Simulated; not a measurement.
```xyz
4
Lattice="5.5768 0.0000 0.0000 0.0000 5.5768 0.0000 0.0000 0.0000 5.5768" Properties=species:S:1:pos:R:3 pbc="T T T"
Ca    0.0000    0.0000    0.0000
Ca    2.7884    2.7884    0.0000
Ca    2.7884    0.0000    2.7884
Ca    0.0000    2.7884    2.7884
```

Space group Fm-3m; a cell that goes back to a database of computed crystals (as listed there, or changed since), not necessarily the ambient phase.

Theory: DFT, r2SCAN, PAW with the program's default frozen-core files, scalar-relativistic.

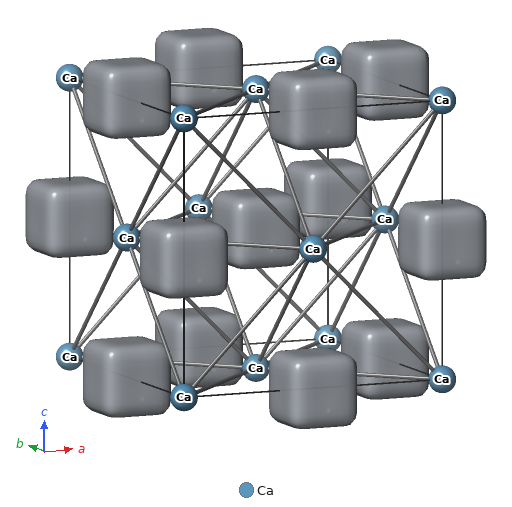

Ca. Isosurface of the electron localisation function at 0.65 (grey), seen slightly off an axis. Core shells and regions of very low density are left out. Sticks mark near contacts.

Where are the electrons localised?

Answer. The ELF exceeds this value in four pockets between the atoms, centred on no nucleus (multi-centre or interstitial), counted in one cell of 4 atoms. Regions shared between cells count once. There are no localised bonds or lone pairs at this value. Along the contacts the grid gives the following. Ca–Ca (3.94 Å): the ELF is about 0.40 at the midpoint; no localised pair shows between them.

Metal or insulator at this level of theory?

Answer. It is metallic or semimetallic at this level of theory: no gap opens.

Run time: the run behind this took 8.1 s of wall time on one thread of Intel Xeon 6975P-C (Granite Rapids), with a peak memory of 0.49 GiB. The command was `dft run input.yaml --threads 1 --pin off --max-ram 2048MiB --backend cpu --events-out ev --progress --plain --runs-dir out`. The host was shared with other jobs. The program was a development build.
